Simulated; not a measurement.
# Ti2Pd: one candidate structure

Aim: relax Ti2Pd from this start, structure reported for this formula (I4/mmm, No. 139), and see where it ends.

Program: an electronic-structure code. Level of theory: DFT PBE, scalar-relativistic, plane waves, PAW. These are calculated values, not measurements.

## (1) The structure to begin with

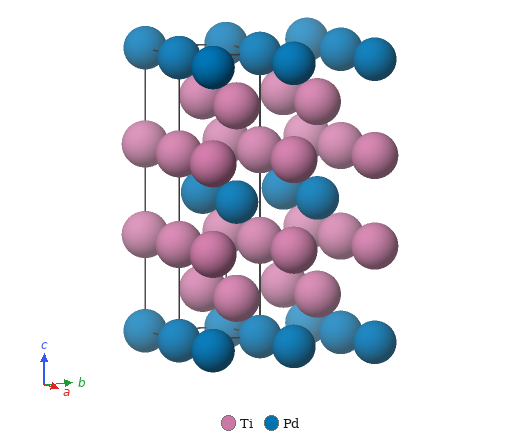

Start, viewed slightly off an axis; titanium pink, palladium blue. 2×2×1 cells are drawn. Atoms on the faces are drawn again on the opposite ones. The cell drawn here is the conventional one.

Coordinates:

```
Ti Pd
1.0
    -1.54500    1.54500    5.02700
     1.54500   -1.54500    5.02700
     1.54500    1.54500   -5.02700
Ti Pd
2 1
Cartesian
  0.0000 0.0000 3.4184
  0.0000 0.0000 6.6356
  0.0000 0.0000 0.0000
```

## (2) Quick check of gap, pressure and forces

input.yaml reads:

```yaml
crystal:
  lattice:
    - [-1.545, 1.545, 5.027]
    - [1.545, -1.545, 5.027]
    - [1.545, 1.545, -5.027]
  atoms:
    - { symbol: Ti, position: [0.34, 0.34, 0.0] }
    - { symbol: Ti, position: [0.66, 0.66, 0.0] }
    - { symbol: Pd, position: [0.0, 0.0, 0.0] }
basis:
  ecutwfc: 420
kpoints:
  mp_grid: { grid: [8, 8, 8] }
hamiltonian:
  xc: pbe
scf:
  occupations: { method: gaussian, width: 0.1 }
  lower_state_search: "off"
output:
  forces: true
  stress: true
  eigenvalues: true
```

Launch:

```
$ dft run input.yaml --threads 1 --pin off --max-ram 2560MiB --backend cpu --events-out ev --progress --plain --runs-dir out
```

What it wrote, shortened:

```text
Warning: RAYON_NUM_THREADS=1 ignored (pool sized by the plan → 1); use --threads N
[...]
Pseudopotentials: kind: paw
Pseudopotential: Ti, paw, valence charge 12, recommended cutoff 420 eV (normal), Ti.paw
Pseudopotential: Pd, paw, valence charge 18, recommended cutoff 420 eV (normal), Pd.paw
Functional definition: PBE
[...]
Crystal: 3 atoms, lattice volume = 47.998 Å³
Basis set: ecut = 420 eV, 957 PW (Γ), FFT grids on a1+a3, a2+a3, a3, exchange–correlation on 48×48×80 points (8 copies of the dense FFT grid, shifted against one another)
Bands: 26, of which v1, the nominal top of the filled ones, is band 21 counted from 1 (20 counted from 0)
Symmetry: 16 space group operations
Space group: I4/mmm (ITA 139), of the structure as read, at distance tolerance 3.6e-5 Å
k-points: 59 of 512
[...]
SCF iter   1: F=—  HF=-11973.503656 eV  |F-HF|=—  |Δ(HF+E_count)|=         —  Δρ=5.75e-3  dr2=3.82e-2  ethr=1.77e-3  ⟨swp⟩=3.9  Hψ=5193  notcnv=0
[...]
SCF iter   6: F=-11973.500640 eV  HF=-11973.500640 eV  |F-HF|=3.03e-8  |Δ(HF+E_count)|=   4.90e-8  Δρ=1.05e-5  dr2=4.30e-8  ethr=2.38e-10  ⟨swp⟩=6.1  Hψ=5892  notcnv=0
[...]
SCF converged after 6 iterations
Free energy (F): -11973.500640 eV
[...]
E sigma→0 (E₀):  -11973.495578 eV
Entropy (-TS):   -0.010123 eV (-3.374 meV/atom)
Fermi energy:    16.209318 eV
[...]
--- Forces (eV/Å), atoms counted from 1 ---
  atom   1  Ti    -0.00000000    -0.00000000    -0.73682502
  atom   2  Ti    -0.00000000    -0.00000000     0.73682502
  atom   3  Pd     0.00000000     0.00000000     0.00000000
[...]
--- Stress (GPa, compression-positive) ---
        3.101299       0.000000      -0.000000
        0.000000       3.101299       0.000000
        0.000000       0.000000       1.591513
  P = ⅓ Tr σ = 2.5980 GPa (25.980 kbar)
--- Band table (eV; the first three rows and the last of 59) ---
  k-point 0: bands = ["-69.0777", "-40.7720", "-40.6623", "-34.7857", "-34.7726", "-34.7726", "-17.1861", "-16.9520", "-16.9520", "-16.8202", "-16.7697", "-16.7697", "9.1812", "11.2486", "11.3987", "12.9518", "12.9518", "13.3275", "13.6188", "14.7585", "17.0565", "17.2863", "17.4113", [...]
[...]
```

Run time: 2.2 s. Hardware: 1 thread of Intel Xeon Platinum 8488C (Sapphire Rapids), shared host; peak memory 0.5 GiB.

Read-out: pressure 2.6 GPa, largest force 0.74 eV/Å, gap on this mesh none (metal). With stress or forces this large, a rough relaxation on a coarse mesh goes ahead of the careful one.

## (3) Rough relaxation on the coarse mesh

Changes to input.yaml since step 2:

```diff
@@ -22 +22,6 @@
   eigenvalues: true
+relax:
+  adjacent_minimum: "off"
+  f_tol: 0.04
+  max_steps: 70
+  cell: { stress_tol: 0.4 }
```

Launch:

```
$ dft run input.yaml --threads 1 --pin off --max-ram 2560MiB --backend cpu --events-out ev --progress --plain --runs-dir out
```

What it wrote:

```text
Warning: RAYON_NUM_THREADS=1 ignored (pool sized by the plan → 1); use --threads N
basis.fft_grid_basis auto: the FFT boxes are laid along the combinations [[1, 0, 1], [0, 1, 1], [0, 0, 1]] of the cell's own vectors, 3.090, 3.090 and 5.481 Å long. The dense box has 24×24×40 points. Along the cell's own vectors, as sized, it would have 40×40×40, 2.78 times as many. Of the 16 symmetry operations that the crystal satisfies within crystal.symmetry.tolerance (time reversal apart; of a slab, those that keep its plane) the dense box along the cell's own vectors carries 16, and the one as laid loses 12 of those. basis.fft_grid_basis: typed keeps the cell's own vectors: state it where this run's energies or levels are differenced outside the engine with another run's, or held beside a run that keeps those vectors.
Engine: dft, x86_64-unknown-linux-gnu
[... 4 set-up lines as earlier in the session ...]
  parameter kappa = 0.804
  parameter beta = 0.06672455060314922
  exchange = pbe_x(kappa = kappa, mu = beta*pi^2/3)
  correlation = pbe_c(beta = beta)
Crystal: 3 atoms, lattice volume = 47.998 Å³
Basis set: ecut = 420 eV, 957 PW (Γ), FFT grids on a1+a3, a2+a3, a3, exchange–correlation on 48×48×80 points (8 copies of the dense FFT grid, shifted against one another)
Bands: 26, of which v1, the nominal top of the filled ones, is band 21 counted from 1 (20 counted from 0)
[... 2 set-up lines as earlier in the session ...]
k-points: 59 of 512
Non-local potential: Ti, projectors of the file, l = 0: 3, l = 1: 2, l = 2: 3, l = 3: 1
Non-local potential: Pd, projectors of the file, l = 0: 2, l = 1: 2, l = 2: 2, l = 3: 1
PAW form: soft (Blöchl's): semilocal exchange-correlation on the pseudo side does not see the compensation charge
PAW one-centre angular grid: Ti, 590 points (default); XC on 64 Gauss nodes
PAW one-centre angular grid: Pd, 590 points (default); XC on 64 Gauss nodes
Initial density: superposition of atomic densities (neutral atoms: chi_scale 0, normalization atom), corrected by the library's trained network
Initial wavefunctions: pseudopotential atomic-orbital guess
Functional: x = pbe(κ = 0.804, μ = 0.2195149727645171), c = pbe(β = 0.06672455060314922)
SCF iter   1: F=—  HF=-11973.503656 eV  |F-HF|=—  |Δ(HF+E_count)|=         —  Δρ=5.75e-3  dr2=3.82e-2  ethr=1.77e-3  ⟨swp⟩=3.9  Hψ=5193  notcnv=0
preconditioner: auto → Kerker (q_TF=auto, 2.668 Å⁻¹)  [metal: Δε(μ)=0.048 eV  Ē_g=4.253 eV  σ=0.100 eV  W_gap=0.26  n_scr=12 (ndim 8)  ℏωp=22.7 eV  f_vac=0.000  D(μ)=1.88/eV (n_scr^D=12)]
SCF iter   2: F=—  HF=-11973.502493 eV  |F-HF|=—  |Δ(HF+E_count)|=   1.16e-3  Δρ=3.14e-3  dr2=1.42e-2  ethr=9.10e-5  ⟨swp⟩=1.0  Hψ=2006  notcnv=0
SCF iter   3: F=—  HF=-11973.500745 eV  |F-HF|=—  |Δ(HF+E_count)|=   1.75e-3  Δρ=5.27e-4  dr2=5.60e-4  ethr=3.38e-5  ⟨swp⟩=2.0  Hψ=1778  notcnv=0
SCF iter   4: F=—  HF=-11973.500635 eV  |F-HF|=—  |Δ(HF+E_count)|=   1.10e-4  Δρ=1.49e-4  dr2=8.30e-6  ethr=1.33e-6  ⟨swp⟩=2.0  Hψ=1948  notcnv=0
SCF iter   5: F=—  HF=-11973.500640 eV  |F-HF|=—  |Δ(HF+E_count)|=   4.17e-6  Δρ=3.18e-5  dr2=4.42e-7  ethr=1.98e-8  ⟨swp⟩=2.0  Hψ=2037  notcnv=0
SCF iter   6: F=-11973.500640 eV  HF=-11973.500640 eV  |F-HF|=3.03e-8  |Δ(HF+E_count)|=   4.91e-8  Δρ=1.05e-5  dr2=4.30e-8  ethr=2.38e-10  ⟨swp⟩=6.1  Hψ=5892  notcnv=0
SCF 1 converged in 6 iterations: F = -11973.500640 eV  dr2 = 4.30e-8
relax step   1: F+E_penalty+E_count = -11973.50063960 eV  Δ(F+E_penalty+E_count) = +0.000e0 eV  max|allowed force component| = 7.368e-1 eV/Å  Δτ_max = 0.0000 Å  P = +2.598 GPa  Ω = 47.998 Å³  (6 SCF iters, dr2 threshold 1.00e-7 eV, accepted)
Crystal: 3 atoms, lattice volume = 48.861 Å³
Basis set: ecut = 420 eV, 949 PW (Γ), FFT grids on a1+a3, a2+a3, a3, exchange–correlation on 48×48×80 points (8 copies of the dense FFT grid, shifted against one another)
Initial density: handed on by an earlier stage of this run
Initial wavefunctions: those handed on with the density
iter 1 solved again at ethr=3.41e-4 eV; its pass at ethr=3.10e-3 eV (dr2=1.43e-1 eV) is discarded
SCF iter   1: F=—  HF=-11973.530533 eV  |F-HF|=—  |Δ(HF+E_count)|=         —  Δρ=1.04e-2  dr2=1.43e-1  ethr=3.41e-4  ⟨swp⟩=1.0  Hψ=8552  notcnv=0
preconditioner: auto → Kerker (q_TF=auto, 2.660 Å⁻¹)  [metal: Δε(μ)=0.052 eV  Ē_g=3.960 eV  σ=0.100 eV  W_gap=0.29  n_scr=12 (ndim 8)  ℏωp=22.5 eV  f_vac=0.000  D(μ)=1.84/eV (n_scr^D=12)]
SCF iter   2: F=—  HF=-11973.515366 eV  |F-HF|=—  |Δ(HF+E_count)|=   1.52e-2  Δρ=6.42e-3  dr2=7.04e-2  ethr=3.39e-4  ⟨swp⟩=1.0  Hψ=1536  notcnv=0
SCF iter   3: F=—  HF=-11973.500080 eV  |F-HF|=—  |Δ(HF+E_count)|=   1.53e-2  Δρ=1.16e-3  dr2=9.71e-4  ethr=1.68e-4  ⟨swp⟩=2.0  Hψ=2186  notcnv=0
SCF iter   4: F=—  HF=-11973.499876 eV  |F-HF|=—  |Δ(HF+E_count)|=   2.04e-4  Δρ=3.98e-4  dr2=4.95e-5  ethr=2.31e-6  ⟨swp⟩=2.3  Hψ=2457  notcnv=0
SCF iter   5: F=—  HF=-11973.499872 eV  |F-HF|=—  |Δ(HF+E_count)|=   3.15e-6  Δρ=8.69e-5  dr2=3.17e-6  ethr=1.18e-7  ⟨swp⟩=2.1  Hψ=2084  notcnv=0
SCF iter   6: F=—  HF=-11973.499872 eV  |F-HF|=—  |Δ(HF+E_count)|=   2.90e-8  Δρ=2.84e-5  dr2=4.00e-7  ethr=7.14e-10  ⟨swp⟩=6.3  Hψ=6572  notcnv=0
SCF iter   7: F=-11973.499872 eV  HF=-11973.499872 eV  |F-HF|=1.61e-8  |Δ(HF+E_count)|=   3.97e-8  Δρ=5.83e-6  dr2=2.49e-8  ethr=7.14e-10  ⟨swp⟩=3.5  Hψ=4473  notcnv=0
the search or the solves at the SCF's close seem to have found levels that the self-consistency loop had missed (the run counts 1). By its estimate they hold under 1e-12 electrons; where the run keeps them, the occupations were computed again with them
SCF 2 converged in 7 iterations: F = -11973.499872 eV  dr2 = 2.49e-8
relax step   2: F+E_penalty+E_count = -11973.49987238 eV  Δ(F+E_penalty+E_count) = +7.672e-4 eV  max|allowed force component| = 8.206e-1 eV/Å  Δτ_max = 0.0946 Å  P = -0.927 GPa  Ω = 48.861 Å³  energy of the carried Pulay correction = -1.958e-4 eV  (7 SCF iters, dr2 threshold 3.00e-7 eV, rejected (line search))
Crystal: 3 atoms, lattice volume = 48.740 Å³
iter 1 solved again at ethr=1.70e-4 eV; its pass at ethr=3.10e-3 eV (dr2=7.14e-2 eV) is discarded
SCF iter   1: F=—  HF=-11973.553682 eV  |F-HF|=—  |Δ(HF+E_count)|=         —  Δρ=6.92e-3  dr2=7.17e-2  ethr=1.70e-4  ⟨swp⟩=1.0  Hψ=7104  notcnv=0
preconditioner: auto → Kerker (q_TF=auto, 2.661 Å⁻¹)  [metal: Δε(μ)=0.024 eV  Ē_g=4.163 eV  σ=0.100 eV  W_gap=0.14  n_scr=12 (ndim 8)  ℏωp=22.6 eV  f_vac=0.000  D(μ)=2.04/eV (n_scr^D=12)]
SCF iter   2: F=—  HF=-11973.546670 eV  |F-HF|=—  |Δ(HF+E_count)|=   7.01e-3  Δρ=3.95e-3  dr2=3.03e-2  ethr=1.70e-4  ⟨swp⟩=1.0  Hψ=1534  notcnv=0
SCF iter   3: F=—  HF=-11973.540717 eV  |F-HF|=—  |Δ(HF+E_count)|=   5.95e-3  Δρ=6.72e-4  dr2=7.21e-4  ethr=7.20e-5  ⟨swp⟩=2.0  Hψ=1863  notcnv=0
SCF iter   4: F=—  HF=-11973.540561 eV  |F-HF|=—  |Δ(HF+E_count)|=   1.56e-4  Δρ=2.10e-4  dr2=1.52e-5  ethr=1.72e-6  ⟨swp⟩=2.0  Hψ=2000  notcnv=0
SCF iter   5: F=—  HF=-11973.540559 eV  |F-HF|=—  |Δ(HF+E_count)|=   1.25e-6  Δρ=4.29e-5  dr2=8.24e-7  ethr=3.63e-8  ⟨swp⟩=2.0  Hψ=2038  notcnv=0
SCF iter   6: F=—  HF=-11973.540562 eV  |F-HF|=—  |Δ(HF+E_count)|=   2.72e-6  Δρ=1.39e-5  dr2=9.27e-8  ethr=1.96e-9  ⟨swp⟩=2.1  Hψ=2181  notcnv=0
SCF iter   7: F=—  HF=-11973.540562 eV  |F-HF|=—  |Δ(HF+E_count)|=   1.51e-8  Δρ=3.05e-6  dr2=5.00e-9  ethr=2.21e-10  ⟨swp⟩=2.2  Hψ=2433  notcnv=0
SCF iter   8: F=-11973.540562 eV  HF=-11973.540562 eV  |F-HF|=1.87e-10  |Δ(HF+E_count)|=  6.64e-10  Δρ=7.39e-7  dr2=3.37e-10  ethr=4.57e-12  ⟨swp⟩=4.3  Hψ=4732  notcnv=0
the search or the solves at the SCF's close seem to have found levels that the self-consistency loop had missed (the run counts 2). By its estimate they hold under 1e-12 electrons; where the run keeps them, the occupations were computed again with them
SCF 3 converged in 8 iterations: F = -11973.540562 eV  dr2 = 3.37e-10
relax step   3: F+E_penalty+E_count = -11973.54056211 eV  Δ(F+E_penalty+E_count) = -3.992e-2 eV  max|allowed force component| = 4.867e-3 eV/Å  Δτ_max = 0.0443 Å  P = -0.417 GPa  Ω = 48.740 Å³  energy of the carried Pulay correction = -1.687e-4 eV  (8 SCF iters, accepted)
Crystal: 3 atoms, lattice volume = 48.599 Å³
iter 1 solved again at ethr=4.86e-6 eV; its pass at ethr=3.10e-3 eV (dr2=2.04e-3 eV) is discarded
SCF iter   1: F=—  HF=-11973.541051 eV  |F-HF|=—  |Δ(HF+E_count)|=         —  Δρ=1.30e-3  dr2=2.06e-3  ethr=4.86e-6  ⟨swp⟩=1.0  Hψ=6338  notcnv=0
preconditioner: auto → Kerker (q_TF=auto, 2.663 Å⁻¹)  [metal: Δε(μ)=0.033 eV  Ē_g=4.095 eV  σ=0.100 eV  W_gap=0.18  n_scr=12 (ndim 8)  ℏωp=22.6 eV  f_vac=0.000  D(μ)=2.11/eV (n_scr^D=20)]
SCF iter   2: F=—  HF=-11973.540878 eV  |F-HF|=—  |Δ(HF+E_count)|=   1.73e-4  Δρ=5.65e-4  dr2=5.48e-4  ethr=4.86e-6  ⟨swp⟩=1.0  Hψ=1534  notcnv=0
SCF iter   3: F=—  HF=-11973.540803 eV  |F-HF|=—  |Δ(HF+E_count)|=   7.47e-5  Δρ=1.36e-4  dr2=4.07e-5  ethr=1.30e-6  ⟨swp⟩=1.3  Hψ=1593  notcnv=0
SCF iter   4: F=—  HF=-11973.540793 eV  |F-HF|=—  |Δ(HF+E_count)|=   9.93e-6  Δρ=2.90e-5  dr2=4.78e-7  ethr=9.69e-8  ⟨swp⟩=2.0  Hψ=1917  notcnv=0
iter 5 did not close the SCF: its close was put off for the readings that it lacked (scf_convergence_deferred on its scf_iter line)
SCF iter   5: F=-11973.540793 eV  HF=-11973.540793 eV  |F-HF|=1.40e-8  |Δ(HF+E_count)|=   8.82e-8  Δρ=7.00e-6  dr2=2.41e-8  ethr=1.14e-9  ⟨swp⟩=2.0  Hψ=2053  notcnv=0
SCF iter   6: F=-11973.540793 eV  HF=-11973.540793 eV  |F-HF|=9.79e-10  |Δ(HF+E_count)|=   2.84e-9  Δρ=2.04e-6  dr2=1.88e-9  ethr=5.74e-11  ⟨swp⟩=2.0  Hψ=4449  notcnv=0
SCF 4 converged in 6 iterations: F = -11973.540793 eV  dr2 = 1.88e-9
relax step   4: F+E_penalty+E_count = -11973.54079290 eV  Δ(F+E_penalty+E_count) = -2.308e-4 eV  max|allowed force component| = 3.315e-3 eV/Å  Δτ_max = 0.0008 Å  P = -0.012 GPa  Ω = 48.599 Å³  energy of the carried Pulay correction = -1.368e-4 eV  (6 SCF iters, dr2 threshold 3.00e-7 eV, accepted)
Initial wavefunctions: pseudopotential atomic-orbital guess (no wavefunctions were taken with the density)
iter 1 solved again at ethr=6.06e-8 eV; its pass at ethr=3.10e-3 eV (dr2=2.55e-5 eV) is discarded
SCF iter   1: F=—  HF=-11973.540856 eV  |F-HF|=—  |Δ(HF+E_count)|=         —  Δρ=1.91e-4  dr2=4.19e-7  ethr=6.06e-8  ⟨swp⟩=3.0  Hψ=9083  notcnv=0
preconditioner: auto → Kerker (q_TF=auto, 2.663 Å⁻¹)  [metal: Δε(μ)=0.026 eV  Ē_g=4.107 eV  σ=0.100 eV  W_gap=0.15  n_scr=12 (ndim 8)  ℏωp=22.6 eV  f_vac=0.000  D(μ)=2.11/eV (n_scr^D=20)]
SCF iter   2: F=—  HF=-11973.540895 eV  |F-HF|=—  |Δ(HF+E_count)|=   3.90e-5  Δρ=9.72e-5  dr2=1.08e-7  ethr=9.97e-10  ⟨swp⟩=1.2  Hψ=1545  notcnv=0
iter 3 did not close the SCF: its close was put off for the readings that it lacked (scf_convergence_deferred on its scf_iter line)
SCF iter   3: F=-11973.540907 eV  HF=-11973.540907 eV  |F-HF|=5.34e-9  |Δ(HF+E_count)|=   1.21e-5  Δρ=2.92e-6  dr2=1.31e-9  ethr=2.58e-10  ⟨swp⟩=1.1  Hψ=1537  notcnv=0
iter 4 did not close the SCF: its close was put off for the readings that it lacked (scf_convergence_deferred on its scf_iter line)
SCF iter   4: F=-11973.540907 eV  HF=-11973.540907 eV  |F-HF|=3.46e-11  |Δ(HF+E_count)|=   5.96e-9  Δρ=4.57e-7  dr2=3.12e-11  ethr=3.11e-12  ⟨swp⟩=2.0  Hψ=2520  notcnv=0
iter 5 did not close the SCF: its close was put off for the readings that it lacked (scf_convergence_deferred on its scf_iter line)
SCF iter   5: F=-11973.540907 eV  HF=-11973.540907 eV  |F-HF|=1.82e-12  |Δ(HF+E_count)|=  3.64e-11  Δρ=7.27e-8  dr2=1.79e-12  ethr=1.00e-12  ⟨swp⟩=1.0  Hψ=1534  notcnv=0
iter 6 did not close the SCF: its close was put off for the readings that it lacked (scf_convergence_deferred on its scf_iter line)
SCF iter   6: F=-11973.540907 eV  HF=-11973.540907 eV  |F-HF|=1.82e-12  |Δ(HF+E_count)|=  1.82e-12  Δρ=1.86e-8  dr2=1.27e-13  ethr=1.00e-12  ⟨swp⟩=1.0  Hψ=1534  notcnv=0
SCF iter   7: F=-11973.540907 eV  HF=-11973.540907 eV  |F-HF|=1.82e-12  |Δ(HF+E_count)|=    0.00e0  Δρ=4.30e-9  dr2=1.23e-14  ethr=1.00e-12  ⟨swp⟩=1.0  Hψ=3304  notcnv=0
SCF 5 converged in 7 iterations: F = -11973.540907 eV  dr2 = 1.23e-14
relax step   5: F+E_penalty+E_count = -11973.54090699 eV  Δ(F+E_penalty+E_count) = -1.141e-4 eV  max|allowed force component| = 3.394e-3 eV/Å  Δτ_max = 0.0000 Å  P = -0.017 GPa  Ω = 48.599 Å³  stress off target by 2.28e-2 GPa  SCF on the basis re-selected at this cell (its energy is not comparable with the rows above)  (7 SCF iters)
basis re-selected at this cell: Δ(F+E_penalty+E_count) = -1.141e-4 eV, ΔP = -0.005 GPa vs the last step (what re-selecting the basis moved, of the pressure what is left beyond the Pulay correction that the steps carried, after the strain that the cell walked since its last selection, with what the two solves' SCF thresholds leave and, on support functions, any second-order correction that the steps lacked; it is no measure of the basis error at this ecutwfc). This SCF's stress stands 2.28e-2 GPa from its target on what of the cell is left free (relax.cell.stress_tol is 4.00e-1 GPa) and its largest allowed force component is 3.39e-3 eV/Å (relax.f_tol is 4.00e-2 eV/Å): within both
SCF converged after 7 iterations
Free energy (F): -11973.540907 eV
Harris-Foulkes:  -11973.540907 eV  (|F-HF|=1.82e-12)
Internal energy: -11973.530361 eV  (E = F + TS)
E sigma→0 (E₀):  -11973.535634 eV
Entropy (-TS):   -0.010546 eV (-3.515 meV/atom)
Fermi energy:    15.908095 eV
--- Per-component energies (eV) ---
  E_band       = -484.429307
  E_kinetic    = 1058.673573
  E_local      = -3636.559614  (includes V_loc(G=0)·N_el)
  E_nonlocal   = 230.269380
  E_hartree    = 1495.106124
  E_xc         = -364.910710
  E_vxc        = -457.227992  (∫ρ·V_xc dr)
  E_paw        = -5844.202076  (= ΣΔE_a)
  E_vpaw       = -669.797352  (= ΣTr[D̂ρ^β])
  E_aug_tail   = 0.000449  (compensation charges beyond the density's cutoff)
  E_ewald      = -4911.907488
  E_smearing   = -0.010546  (= −TS)
  E_closure    = 0.000000  (closes the sum)
  Σ components = -11973.540907   (vs F -11973.540907, Δ=0.00e0)
--- Forces (eV/Å), atoms counted from 1 ---
  atom   1  Ti     0.00000000    -0.00000000     0.00339422
  atom   2  Ti    -0.00000000     0.00000000    -0.00339422
  atom   3  Pd     0.00000000     0.00000000     0.00000000
  max |Σ_I F_I| component: 5.20e-18 eV/Å
--- Stress (GPa, compression-positive) ---
       -0.013369       0.000000       0.000000
        0.000000      -0.013369       0.000000
       -0.000000       0.000000      -0.022785
  P = ⅓ Tr σ = -0.0165 GPa (-0.165 kbar)
--- Band table (eV; the first three rows and the last of 59) ---
  k-point 0: bands = ["-69.2380", "-41.0457", "-40.9141", "-34.9522", "-34.9263", "-34.9263", "-17.4506", "-17.2462", "-17.2462", "-17.0906", "-17.0157", "-17.0157", "9.0175", "11.2284", "11.3075", "12.8122", "12.8122", "13.1812", "13.4262", "14.3968", "16.7267", "17.0444", "17.0444", "17.1747", "17.7504", "17.7587"]
  k-point 1: bands = ["-69.2371", "-41.0317", "-40.9180", "-34.9515", "-34.9335", "-34.9331", "-17.4456", "-17.2789", "-17.2785", "-17.0624", "-17.0565", "-17.0312", "9.5900", "11.4551", "11.5713", "12.4700", "12.5617", "12.9096", "14.0510", "14.7011", "15.9871", "16.6894", "17.0415", "17.0735", "17.1574", "17.9373"]
  k-point 2: bands = ["-69.2350", "-40.9971", "-40.9277", "-34.9508", "-34.9499", "-34.9493", "-17.4449", "-17.3573", "-17.3002", "-17.1594", "-17.0684", "-17.0307", "10.9077", "12.0094", "12.1156", "12.1278", "12.1694", "12.4598", "14.8279", "15.0590", "15.1754", "16.7318", "16.8938", "16.9866", "17.4558", "17.5415"]
  k-point 58: bands = ["-69.2380", "-41.0427", "-40.9175", "-34.9517", "-34.9263", "-34.9263", "-17.3886", "-17.2481", "-17.2481", "-17.1564", "-17.0136", "-17.0136", "10.1384", "11.0885", "11.2479", "11.4571", "12.7594", "12.7594", "13.2081", "15.0637", "16.2951", "16.4989", "16.4989", "16.5851", "17.5005", "18.6582"]
--- Relaxed structure (4 steps of the walk, 3 accepted, 1 SCFs on fresh bases) ---
  F+E_penalty+E_count = -11973.54090699 eV   max|allowed force component| = 3.394e-3 eV/Å   (the final SCF, on the basis selected at the relaxed cell)
  cell:  # Å, volume = 48.5989 Å³
    - [-1.560865103953491, 1.560865103953491, 4.986953829225809]
    - [1.560865103953491, -1.560865103953491, 4.986953829225809]
    - [1.560865103953491, 1.560865103953491, -4.986953829225809]
  atoms:
    - { symbol: Ti, position: [0.33550695265582264, 0.33550695265582264, 7.522107404167066e-34] }
    - { symbol: Ti, position: [0.6644930473441772, 0.6644930473441772, 6.404344165744047e-34] }
    - { symbol: Pd, position: [2.3364876736144074e-19, 2.336487673614395e-19, -1.3179739034203375e-33] }
```

Run time: 14 s. Hardware: 1 thread of Intel Xeon Platinum 8488C (Sapphire Rapids), shared host; peak memory 0.52 GiB.

The steps of the relaxation:

```
step  energy from step 1 (eV/cell)  largest force component (eV/Å)  pressure (GPa)  volume (Å³)
   1                        0.0000                          0.7368            2.60        48.00
   2                        0.0008                          0.8206           -0.93        48.86
   3                       -0.0399                          0.0049           -0.42        48.74
   4                       -0.0402                          0.0033           -0.01        48.60
   5                       -0.0403                          0.0034           -0.02        48.60
```

Step 1 is the start. Step 5 repeats the geometry before it on a plane-wave basis chosen anew for that cell, so its energy need not be comparable with the rows above. Step 2 was tried and not accepted.

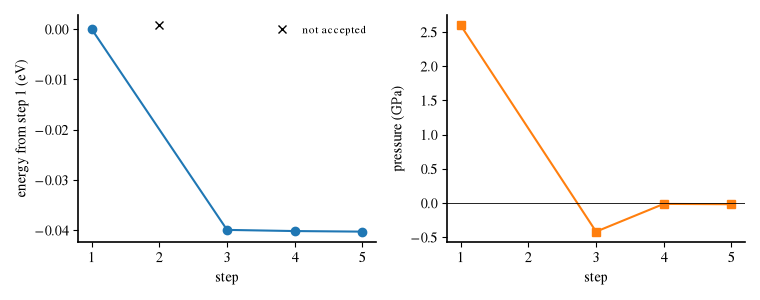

Energy and pressure along the relaxation.

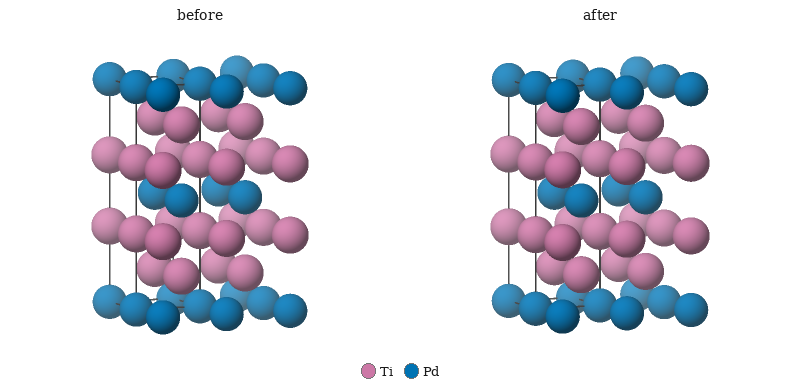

The structure before (left) and after (right) the relaxation, drawn at the same scale. The change is too small to see at this scale.

Lengths and angles in the start's conventional setting:

|  | before | after | change |
| --- | --- | --- | --- |
| a (Å) | 3.090 | 3.122 | +1.0 % |
| b (Å) | 3.090 | 3.122 | +1.0 % |
| c (Å) | 10.054 | 9.974 | -0.8 % |
| volume (Å³/atom) | 16.00 | 16.20 | +1.3 % |
| shortest distance (Å) | 2.713 | 2.750 | +1.4 % |
| space group (0.01 Å) | I4/mmm | I4/mmm | same |

Forces and stress were held to the start's 16 operations: a distortion of lower symmetry was not tested.

[end of part 1 of 2]
